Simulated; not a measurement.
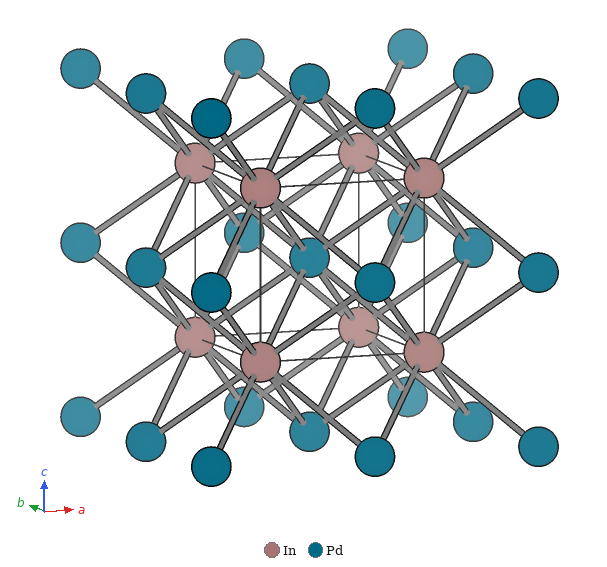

Ball-and-stick representation of a periodic structure, projected slightly off an axis. Atoms at the boundary of the conventional unit cell (the box) are drawn once for each face, edge or corner they touch. The bonded neighbours beyond the faces are included. Cell: a = 3.31 Å, b = 3.31 Å, c = 3.31 Å, α = 90.00°, β = 90.00°, γ = 90.00°.

The structure was taken from a structure listed in the Materials Project. Earlier steps of the study may have refined or changed the cell and positions. The program was used for an electronic-structure calculation on it.

> Caption:

Chemical formula InPd. Space group Pm-3m (No. 221), lattice primitive cubic. The prototype is caesium chloride (CsCl, B2) type. The cell holds 2 atoms (1 In, 1 Pd), Z = 1. Each In atom has eight Pd in a cubic arrangement at about 2.9 Å around it. The coordination shell of Pd holds eight In in a cubic arrangement at about 2.9 Å. The bonds build a three-dimensional framework.

Level of theory and settings: DFT PBE, scalar-relativistic, plane waves, PAW, a 420 eV plane-wave basis, a 14×14×14 mesh of k-points, Gaussian smearing of 0.1 eV, no spin polarisation.

> Predict the gap.

No gap: in this calculation bands cross the Fermi level.

> Give the Bader charge of each element.

In +0.58 e; Pd -0.58 e.

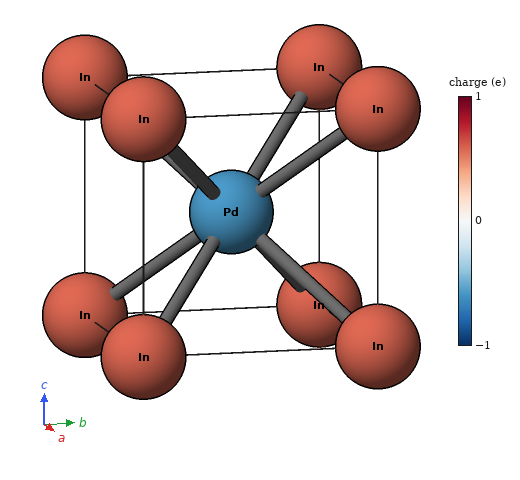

The atoms coloured by those charges. The run's cell of 2 atoms is drawn.

> Is this the optimised geometry for these settings?

Yes. All forces vanish to within 0.01 eV/Å. The pressure is 0.0 GPa, close to zero.

Run time: a run of the PBE single point behind this (2 atoms in its input) took 13 s of wall time on one thread of Intel Xeon 6975P-C (Granite Rapids). The command was `dft run input.yaml --threads 1 --pin off --max-ram 2560MiB --backend cpu --events-out ev --progress --plain --runs-dir out`. The host was shared, so the time is rough. The program was a development build.
